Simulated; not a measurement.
Consider Ni.

Input

```
crystal:
  lattice:
    - [0.0, 1.761935, 1.761935]
    - [1.761935, 0.0, 1.761935]
    - [1.761935, 1.761935, 0.0]
  atoms:
    - { symbol: Ni, position: [0.0, 0.0, 0.0], spin: 0.81 }
basis:
  ecutwfc: 420
kpoints:
  mp_grid: { grid: [20, 20, 20] }
hamiltonian:
  xc: pbe
scf:
  occupations: { method: gaussian, width: 0.1 }
output:
  forces: true
  stress: true
  eigenvalues: true
  populations: true
  write_density: true
  write_potential: true
  elf: true
  volumetric_format: npy
magnetization:
  spin_polarized: true
relax:
  adjacent_minimum: "off"
  f_tol: 0.005
  max_steps: 80
  cell: { stress_tol: 0.05 }
```

Run with:

```sh
dft run input.yaml --threads 2 --pin off --max-ram 5120MiB --backend cpu --events-out ev --progress --plain --runs-dir out
```

Below, planes, directions and counts refer to the conventional cell (a = 3.52 Å, b = 3.52 Å, c = 3.52 Å, α = 90.00°, β = 90.00°, γ = 90.00°).

The fields are those of the relaxed geometry.

Space group Fm-3m; spin-polarised.

The calculation used an electronic-structure code, DFT PBE, scalar-relativistic, plane waves, PAW.

### What can the converged valence pseudo-density, electron localisation function and spin density tell about the bonding?

Ni–Ni (2.49 Å): the density is about 0.32 e/Å³ at the midpoint; the ELF is about 0.25 at the midpoint (no localised pair shows between them).
The largest spin moments sit on Ni: +0.7 μB (×4) in one cell of 4 atoms: parallel main moments, as the calculation's own cell holds one site of this kind. The cell of the calculation (1 atoms) carries 0.6 μB of net spin moment.

### Does the calculation give a band gap?

It is gapless in this calculation (a metal or semimetal).

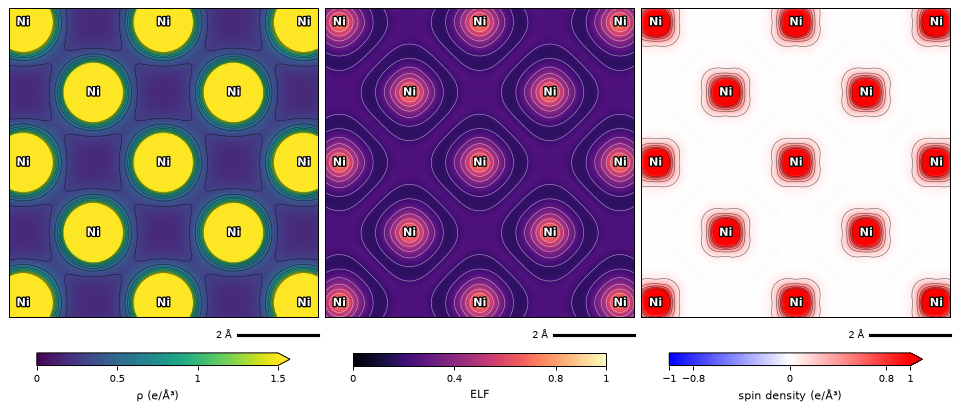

Computed valence pseudo-density, electron localisation function and spin density on the (010) plane of the conventional cell, in this order. 

The density is the valence pseudo-density of a PAW calculation; it isn't the true density close to the nuclei.
